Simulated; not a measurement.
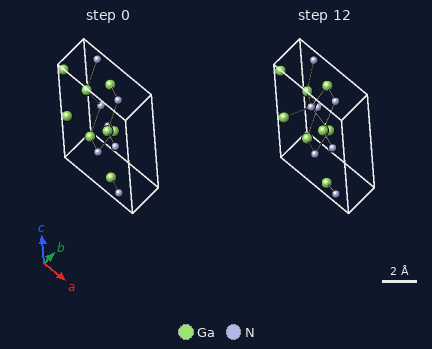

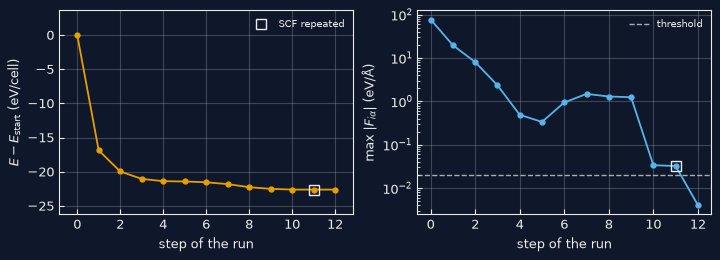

First and last geometry of a relaxation of a defect cell of composition Ga8N7 (cell charge +3) (started half-way along a vacancy jump, in the symmetry of that start), with the history of the run. A ball-and-stick model of the cell of the calculation (origin shifted), seen slightly off an axis.

Theory: DFT PBEsol, scalar-relativistic, plane waves, PAW.

Input
```yaml
crystal:
  lattice:
    - [1.5912892447, -2.7561938213, 5.1854260772]
    - [1.5912892447, -2.7561938213, -5.1854260772]
    - [3.1825784893, 5.5123876426, 0.0]
  atoms:
    - { symbol: Ga, position: [0.8329303869, 0.8337362798, 0.1666666667] }
    - { symbol: Ga, position: [0.3329303869, 0.3337362798, 0.1666666667] }
    - { symbol: Ga, position: [0.8329303869, 0.8337362798, 0.6666666667] }
    - { symbol: Ga, position: [0.3329303869, 0.3337362798, 0.6666666667] }
    - { symbol: Ga, position: [0.9162637202, 0.4170696131, 0.3333333333] }
    - { symbol: Ga, position: [0.4162637202, 0.9170696131, 0.3333333333] }
    - { symbol: Ga, position: [0.9162637202, 0.4170696131, 0.8333333333] }
    - { symbol: Ga, position: [0.4162637202, 0.9170696131, 0.8333333333] }
    - { symbol: "N", position: [0.0212362798, 0.6454303869, 0.1666666667] }
    - { symbol: "N", position: [0.5212362798, 0.1454303869, 0.6666666667] }
    - { symbol: "N", position: [0.0212362798, 0.6454303869, 0.6666666667] }
    - { symbol: "N", position: [0.3129029465, 0.1870970535, 0.25] }
    - { symbol: "N", position: [0.6045696131, 0.7287637202, 0.3333333333] }
    - { symbol: "N", position: [0.1045696131, 0.2287637202, 0.8333333333] }
    - { symbol: "N", position: [0.6045696131, 0.7287637202, 0.8333333333] }
total_charge: 3
basis:
  ecutwfc: 420
kpoints:
  mp_grid: { grid: [4, 4, 4] }
hamiltonian:
  xc: pbesol
scf:
  occupations: { method: gaussian, width: 0.05 }
output:
  forces: true
  stress: true
  eigenvalues: true
relax:
  adjacent_minimum: "off"
  f_tol: 0.02
  max_steps: 60
  escape_saddle: false
```

Run as
```bash
dft run input.yaml --threads 4 --pin off --max-ram 9216MiB --backend cpu --events-out ev --progress --plain --runs-dir out
```

Did the run converge, and what did it change?

Answer. It converged. N12 moves most: 1.48 Å roughly along [−3 0 1]. Largest moves by element: N 1.48 Å, Ga 0.33 Å. The cell doesn't change. Near-neighbour distances that change, for instance: Ga5–N12 3.377 → 1.902 Å, Ga6–N12 2.143 → 3.301 Å, Ga2–N12 1.129 → 1.899 Å, Ga1–N12 2.518 → 1.934 Å. New near contacts form: Ga1–N12 (2.52 → 1.93 Å), Ga4–N12 (2.52 → 1.96 Å), Ga5–N12 (3.38 → 1.90 Å). Near contacts open: Ga6–N12 (2.14 → 3.30 Å). Among the angles between lasting bonds that change: Ga5–N11–Ga8 109.7° → 94.8°, Ga5–N9–Ga6 109.7° → 96.1°, Ga2–N13–Ga6 109.2° → 96.2°. Over 11 accepted moves (12 points after the start) the energy falls by 22.621 eV per cell of the calculation. Largest force component: 77 eV/Å at the start, 0.0041 eV/Å at the end. 1 step only repeated the SCF at the same geometry. Cost: 3 min on 4 threads of Intel(R) Xeon(R) Platinum 8259CL CPU @ 2.50GHz (Skylake/Cascade Lake) (shared host), peak memory 0.99 GiB.

Limits of the set-up: the periodic images lie only 6.1 Å apart, so the values are limited by the cell's size; the cell is charged, on a uniform background, and energies carry no finite-size correction.
